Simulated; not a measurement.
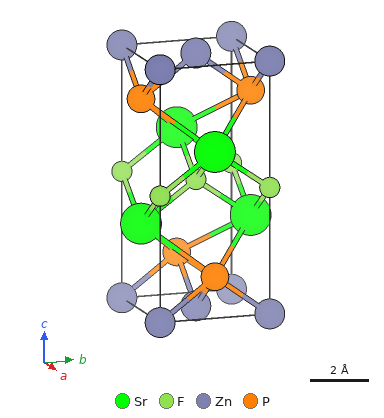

View slightly off an axis, drawn as a ball-and-stick model. The outline marks the conventional unit cell. Cell: a = 4.04 Å, b = 4.04 Å, c = 9.03 Å, α = 90.00°, β = 90.00°, γ = 90.00°.

Shown is a structure as deposited in the Crystallography Open Database, scaled to 100.6 % of the listed volume, as it stood before any relaxation. It was run through an electronic-structure code as a DFT input.

Question: Notes on the structure:

Answer: The structure is one of SrZnPF. Space group: P4/nmm (No. 129). Lattice: primitive tetragonal. The cell has 8 atoms, namely 2 Sr, 2 Zn, 2 P, 2 F. Each Sr atom is coordinated by four F and four P (about 2.5 Å to F, 3.3 Å to P). Each F has four Sr in a tetrahedral arrangement at about 2.5 Å. Around each Zn lie four P in a tetrahedral arrangement at about 2.5 Å. Around each P lie four Sr and four Zn (about 3.3 Å to Sr, 2.5 Å to Zn). With all bonds counted the structure is a three-dimensional framework. Leaving out the bonds to Sr, what remains is ZnP layers parallel to (001).

Theory: DFT, PAW plane waves, r2SCAN. Numerical settings: cutoff 500 eV, Brillouin-zone sampling on a 6×6×3 mesh, Gaussian smearing of 0.059 eV, no spin polarisation.

Question: Is it conducting or gapped at this level?

Answer: A semiconductor at this level, with a gap of 1.23 eV on the k-mesh.

Question: What does a Bader analysis give?

Answer: Sr +1.62 e; Zn +0.59 e; P -1.35 e; F -0.87 e.

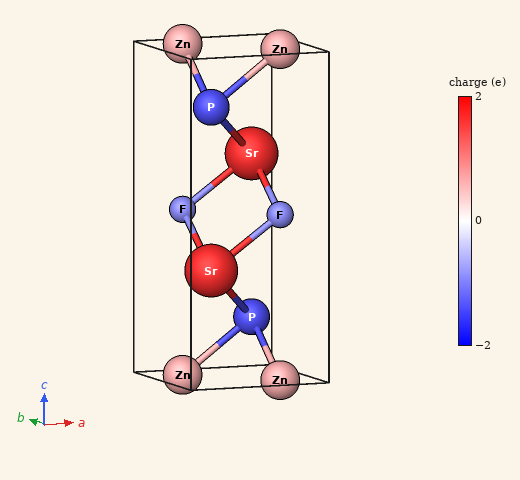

The atoms coloured by those charges. The run's cell of 8 atoms is drawn, so axes and origin can differ from the first picture.

Question: Has the structure come to rest?

Answer: No. The largest force is 0.35 eV/Å, on P. The pressure is -1.4 GPa, so the cell would contract.

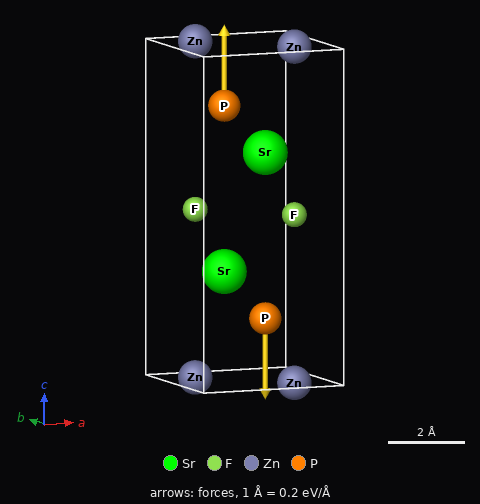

The forces as arrows. The run's cell of 8 atoms is drawn, so axes and origin can differ from the first picture.

Timing: the run behind this (8 atoms in its input) took 84 s on one thread (processor not recorded). The program was a development build.
